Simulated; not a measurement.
**Two runs on TaS₂**

System: TaS₂ (3 atoms in the cell).
Method of run A: DFT, PBE, plane waves, PAW, spin-polarised.

The structure derives from an entry of the Crystallography Open Database. Text and figures count atoms from 1; the logs count them from 0 in places.

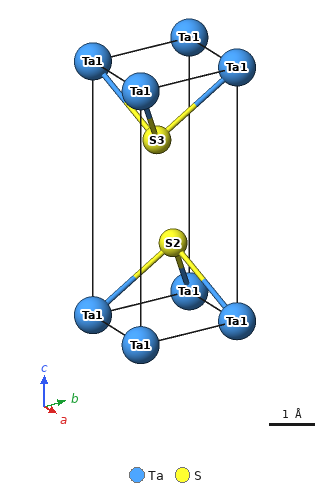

Fig. 1: The structure (ball-and-stick view of the cell of the calculation, seen slightly off an axis; atoms are numbered from 1 in the order of the input). An atom can appear more than once, as a periodic image.

## Input file, run A
```yaml
crystal:
  lattice:
    - [3.336843277652, -8.077172464723e-33, 1.397434682478e-34]
    - [-1.668421638826, 2.889791046894, 4.233746809153e-19]
    - [2.444466285246e-34, 8.551588305677e-19, 5.906305133267]
  atoms:
    - { symbol: Ta, position: [-5.432982984228e-34, -1.009593366538e-33, -7.894078954067e-19], spin: 1.0 }
    - { symbol: S, position: [0.3333333333333, 0.6666666666667, 0.2617897482887] }
    - { symbol: S, position: [0.6666666666667, 0.3333333333333, 0.7382102517113] }
basis:
  ecutwfc: 420
  ecutrho_ratio: 4
kpoints:
  mp_grid: { grid: [8, 8, 4] }
hamiltonian:
  xc: pbe
scf:
  occupations: { method: gaussian, width: 0.05 }
  mixing: { algorithm: msr1, beta: 0.9 }
output:
  forces: true
  stress: true
magnetization:
  spin_polarized: true
```

Launched with:
```bash
dft run input.yaml --threads 4 --pin off --max-ram 8192MiB --backend cpu --events-out ev --progress --plain --runs-dir out
```

Hardware: 4 threads of Arm Neoverse V2, 24 GiB of memory available, shared host.

## Output, shortened to warnings, some set-up lines, iterations and results (run A)
```
WARN: the starting moments were not kept: the SCF closed with an absolute magnetisation of 8.6e-5 μB, where they sum to 1 μB in size (1 site). That is at most 0.1 of that sum. Measured as dr2_m measures the in/out step, that magnetisation stands 9.4e-10 eV from none, at or under the dr2_threshold of 1.0e-7 eV: it is no larger than a step whose dr2_m would equal this threshold. The system may hold …
Basis set: ecut = 420 eV, 1135 PW (Γ), exchange–correlation on 48×48×80 points (8 copies of the dense FFT grid, shifted against one another)
Symmetry: 12 space group operations
k-points: 35 of 256
Initial density: superposition of atomic densities (chi_scale 0.1, normalization cell, long waves kept (reshape's long-wave potential 0.04 eV rms))
[...]
SCF iter   1: F=—  HF=-11739.971616 eV  |F-HF|=—  |Δ(HF+E_count)|=         —  Δρ=2.61e-2 (↑2.61e-2 ↓2.33e-2)  dr2=1.65e0  dr2_m=9.31e-2  M=0.222 μB ∫|m|=0.251 μB  β_m=0.90  …
SCF iter   2: F=—  HF=-11739.438001 eV  |F-HF|=—  |Δ(HF+E_count)|=   5.34e-1  Δρ=7.85e-3 (↑6.49e-3 ↓7.85e-3)  dr2=3.58e-1  dr2_m=3.12e-3  M=0.167 μB ∫|m|=0.178 μB  β_m=0.95  …
SCF iter   3: F=—  HF=-11739.456664 eV  |F-HF|=—  |Δ(HF+E_count)|=   1.87e-2  Δρ=3.52e-3 (↑2.73e-3 ↓3.52e-3)  dr2=1.31e-1  dr2_m=1.89e-4  M=0.123 μB ∫|m|=0.125 μB  β_m=0.97  …
SCF iter   4: F=—  HF=-11739.401618 eV  |F-HF|=—  |Δ(HF+E_count)|=   5.50e-2  Δρ=1.62e-3 (↑1.51e-3 ↓1.62e-3)  dr2=6.83e-3  dr2_m=3.28e-5  M=0.069 μB ∫|m|=0.069 μB  β_m=0.99  …
SCF iter   5: F=—  HF=-11739.430925 eV  |F-HF|=—  |Δ(HF+E_count)|=   2.93e-2  Δρ=1.08e-3 (↑1.08e-3 ↓9.70e-4)  dr2=4.86e-3  dr2_m=2.10e-5  M=0.059 μB ∫|m|=0.060 μB  β_m=0.99  …
SCF iter   6: F=—  HF=-11739.432857 eV  |F-HF|=—  |Δ(HF+E_count)|=   1.93e-3  Δρ=6.09e-4 (↑4.23e-4 ↓6.09e-4)  dr2=1.95e-3  dr2_m=1.38e-5  M=0.048 μB ∫|m|=0.048 μB  β_m=0.96  …
SCF iter   7: F=—  HF=-11739.433814 eV  |F-HF|=—  |Δ(HF+E_count)|=   9.56e-4  Δρ=2.88e-4 (↑1.72e-4 ↓2.88e-4)  dr2=3.48e-4  dr2_m=7.31e-6  M=0.039 μB ∫|m|=0.040 μB  β_m=0.98  …
SCF iter   8: F=—  HF=-11739.433949 eV  |F-HF|=—  |Δ(HF+E_count)|=   1.35e-4  Δρ=9.03e-5 (↑8.59e-5 ↓9.03e-5)  dr2=6.68e-7  dr2_m=3.95e-6  M=0.028 μB ∫|m|=0.028 μB  β_m=0.99  …
SCF iter   9: F=—  HF=-11739.433959 eV  |F-HF|=—  |Δ(HF+E_count)|=   1.08e-5  Δρ=6.10e-5 (↑6.10e-5 ↓4.16e-5)  dr2=2.57e-6  dr2_m=1.21e-6  M=0.016 μB ∫|m|=0.016 μB  β_m=0.99  …
SCF iter  10: F=—  HF=-11739.433964 eV  |F-HF|=—  |Δ(HF+E_count)|=   4.79e-6  Δρ=2.41e-5 (↑1.84e-5 ↓2.41e-5)  dr2=2.82e-7  dr2_m=2.09e-7  M=0.006 μB ∫|m|=0.006 μB  β_m=1.00  …
SCF iter  11: F=—  HF=-11739.433965 eV  |F-HF|=—  |Δ(HF+E_count)|=   8.50e-7  Δρ=6.55e-6 (↑6.55e-6 ↓4.75e-6)  dr2=4.84e-8  dr2_m=1.07e-8  M=0.002 μB ∫|m|=0.002 μB  β_m=1.00  …
SCF iter  12: F=-11739.433965 eV  HF=-11739.433965 eV  |F-HF|=8.06e-10  |Δ(HF+E_count)|=   8.13e-8  Δρ=1.57e-6 (↑1.15e-6 ↓1.57e-6)  dr2=5.52e-9  dr2_m=4.58e-10  M=0.001 μB …
SCF iter  13: F=-11739.433965 eV  HF=-11739.433965 eV  |F-HF|=2.55e-11  |Δ(HF+E_count)|=   6.70e-9  Δρ=3.10e-7 (↑2.35e-7 ↓3.10e-7)  dr2=2.42e-10  dr2_m=1.10e-11  M=0.000 μB …
SCF 1 converged in 13 iterations: F = -11739.433965 eV  dr2 = 2.42e-10
WARN: the starting moments were not kept: the SCF closed with an absolute magnetisation of 8.6e-5 μB, where they sum to 1 μB in size (1 site). That is at most 0.1 of that sum. Measured as dr2_m measures the in/out step, that magnetisation stands 9.4e-10 eV from none, at or under the dr2_threshold …
SCF converged after 13 iterations
Magnetization: 0.0001 μB (12.5000 up, 12.5000 down)
Absolute magnetization: 0.0001 μB (∫|ρ↑−ρ↓|, with the PAW one-centre terms)
Spin contamination: 0.0000 ħ² per cell (⟨S²⟩ above its minimum at these occupations)
Per-site moments (μB) at R_I (Å): [(3.701489700634677e-5, 1.0189896806953966), (6.7785354141580186e-6, 1.0189896806953966), (6.77853541407111e-6, 1.0189896806953966)]
Free energy (F): -11739.433965 eV
Harris-Foulkes:  -11739.433965 eV  (|F-HF|=2.55e-11)
Internal energy: -11739.429433 eV  (E = F + TS)
E sigma→0 (E₀):  -11739.431699 eV
Entropy (-TS):   -0.004532 eV (-1.511 meV/atom)
Fermi energy:    10.687846 eV
--- Per-component energies (eV) ---
  E_band       = -183.626375
  E_kinetic    = 580.468311
  E_local      = -1350.069696  (includes V_loc(G=0)·N_el)
  E_nonlocal   = 71.161290
  E_hartree    = 508.848389
  E_xc         = -413.421248
  E_vxc        = -379.923538  (∫ρ·V_xc dr)
  E_paw        = -9597.202932  (= ΣΔE_a)
[...]
```

For run B the input was changed thus:
```diff
-  xc: pbe
+  xc: revpbe
-  mixing: { algorithm: msr1, beta: 0.9 }
+  algorithm: direct_min
+  write_density: true
+  write_potential: true
+  elf: true
+  volumetric_format: npy
```

What does this change do to the results?

The total energies belong to different methods, so their difference says nothing on which is more stable or more accurate. The pressure goes from 2.71 to 4.70 GPa. The largest force goes from 0.000 to 0.040 eV/Å. The functional changes from PBE to revPBE. Along LDA, PBEsol, PBE and RPBE the binding weakens and the preferred volume grows, so the same cell is under more pressure with the later ones.

## Output, shortened to warnings, some set-up lines, iterations and results (run B)
```
WARN: the starting moments were not kept: the SCF closed with an absolute magnetisation of 9.6e-5 μB, where they sum to 1 μB in size (1 site). That is at most 0.1 of that sum. Measured as dr2_m measures the in/out step, that magnetisation stands 1.1e-9 eV from none, at or under the dr2_threshold of 1.0e-7 eV: it is no larger than a step whose dr2_m would equal this threshold. The system may hold …
Basis set: ecut = 420 eV, 1135 PW (Γ), exchange–correlation on 48×48×80 points (8 copies of the dense FFT grid, shifted against one another)
Symmetry: 12 space group operations
k-points: 35 of 256
Initial density: superposition of atomic densities (chi_scale 0.1, normalization cell, long waves kept (reshape's long-wave potential 0.04 eV rms))
[...]
SCF iter   1: F=—  HF=-11753.811428 eV  |F-HF|=—  |Δ(HF+E_count)|=         —  Δρ=2.43e-2 (↑2.43e-2 ↓2.36e-2)  dr2=1.80e0  dr2_m=8.54e-2  M=0.250 μB ∫|m|=0.286 μB  β_m=0.30  …
SCF iter   2: F=—  HF=-11753.571658 eV  |F-HF|=—  |Δ(HF+E_count)|=   2.40e-1  Δρ=1.83e-2 (↑1.80e-2 ↓1.83e-2)  dr2=1.25e0  dr2_m=4.28e-2  M=0.248 μB ∫|m|=0.277 μB  β_m=0.65  …
SCF iter   3: F=—  HF=-11753.248215 eV  |F-HF|=—  |Δ(HF+E_count)|=   3.23e-1  Δρ=4.75e-3 (↑4.35e-3 ↓4.75e-3)  dr2=7.03e-2  dr2_m=3.02e-4  M=0.160 μB ∫|m|=0.165 μB  β_m=0.82  …
SCF iter   4: F=—  HF=-11753.246674 eV  |F-HF|=—  |Δ(HF+E_count)|=   1.54e-3  Δρ=1.62e-3 (↑1.62e-3 ↓1.61e-3)  dr2=2.05e-2  dr2_m=1.06e-4  M=0.128 μB ∫|m|=0.130 μB  …
SCF iter   5: F=—  HF=-11753.254113 eV  |F-HF|=—  |Δ(HF+E_count)|=   7.44e-3  Δρ=1.54e-3 (↑1.37e-3 ↓1.54e-3)  dr2=9.49e-3  dr2_m=2.37e-5  M=0.111 μB ∫|m|=0.113 μB  …
[... 6 lines ...]
SCF iter  12: F=—  HF=-11753.251049 eV  |F-HF|=—  |Δ(HF+E_count)|=   2.27e-8  Δρ=4.24e-6 (↑3.05e-6 ↓4.24e-6)  dr2=7.52e-9  dr2_m=6.31e-9  M=0.005 μB ∫|m|=0.005 μB  …
SCF iter  13: F=—  HF=-11753.251049 eV  |F-HF|=—  |Δ(HF+E_count)|=   1.67e-7  Δρ=2.21e-6 (↑2.21e-6 ↓2.02e-6)  dr2=8.59e-9  dr2_m=9.00e-10  M=0.002 μB ∫|m|=0.002 μB  …
SCF iter  14: F=-11753.251049 eV  HF=-11753.251049 eV  |F-HF|=5.62e-10  |Δ(HF+E_count)|=   1.80e-8  Δρ=5.05e-7 (↑4.20e-7 ↓5.05e-7)  dr2=7.05e-10  dr2_m=1.62e-11  M=0.000 μB …
SCF iter  15: F=-11753.251049 eV  HF=-11753.251049 eV  |F-HF|=6.20e-10  |Δ(HF+E_count)|=  1.82e-11  Δρ=5.29e-7 (↑4.30e-7 ↓5.29e-7)  dr2=7.70e-10  dr2_m=1.61e-11  M=0.000 μB …
SCF 1 converged in 15 iterations: F = -11753.251049 eV  dr2 = 7.70e-10
  Residual-converged pass: ⟨swp⟩=5.0  Hψ=4061  notcnv=0  max |occ|·‖R‖ = 9.8e-9 eV (tolerance 1.0e-8 eV)  dr2=7.82e-10  dr2_m=1.60e-11  dr2_onsite=1.91e-11  max |Δocc| = 2.9e-9
WARN: the starting moments were not kept: the SCF closed with an absolute magnetisation of 9.6e-5 μB, where they sum to 1 μB in size (1 site). That is at most 0.1 of that sum. Measured as dr2_m measures the in/out step, that magnetisation stands 1.1e-9 eV from none, at or under the dr2_threshold of …
SCF converged after 15 iterations
Stability not told: the lowest value that the SCF's own minimisation read on its close, 5.8e-2 (residual 3.2e-5), is positive but too near zero to vouch for directions that it does not look along: no lower mode is shown, and none is ruled out
Magnetization: 0.0001 μB (12.5000 up, 12.5000 down)
Absolute magnetization: 0.0001 μB (∫|ρ↑−ρ↓|, with the PAW one-centre terms)
Spin contamination: 0.0000 ħ² per cell (⟨S²⟩ above its minimum at these occupations)
Per-site moments (μB) at R_I (Å): [(4.086144845259638e-5, 1.0189896806953966), (8.084326772598483e-6, 1.0189896806953966), (8.084326772579194e-6, 1.0189896806953966)]
Free energy (F): -11753.251049 eV
Harris-Foulkes:  -11753.251049 eV  (|F-HF|=6.20e-10)
Internal energy: -11753.246499 eV  (E = F + TS)
[...]
```

## The two runs side by side

| quantity | run A | run B |
| --- | --- | --- |
| outcome | converged | converged |
| free energy per atom (eV) | −3913.1447 | −3917.7503 |
| energy per atom, smearing taken to zero (eV) | −3913.1439 | −3917.7496 |
| net moment of the cell (μB) | 0.00 | 0.00 |
| absolute moment of the cell (μB) | 0.00 | 0.00 |
| pressure (GPa) | 2.71 | 4.70 |
| largest force (eV/Å) | 0.000 | 0.040 |
| SCF iterations | 13 | – |
| irreducible k-points | 35 | 35 |
| plane waves at Γ | 1135 | 1135 |
| wall time (shared host) | 1.6 s | 7 s |

For both runs: Spin–orbit coupling is left out, which matters for Ta. For run A: Warnings: starting moments were lost or changed. For run B: Warnings: starting moments were lost or changed; no lower state was ruled out.
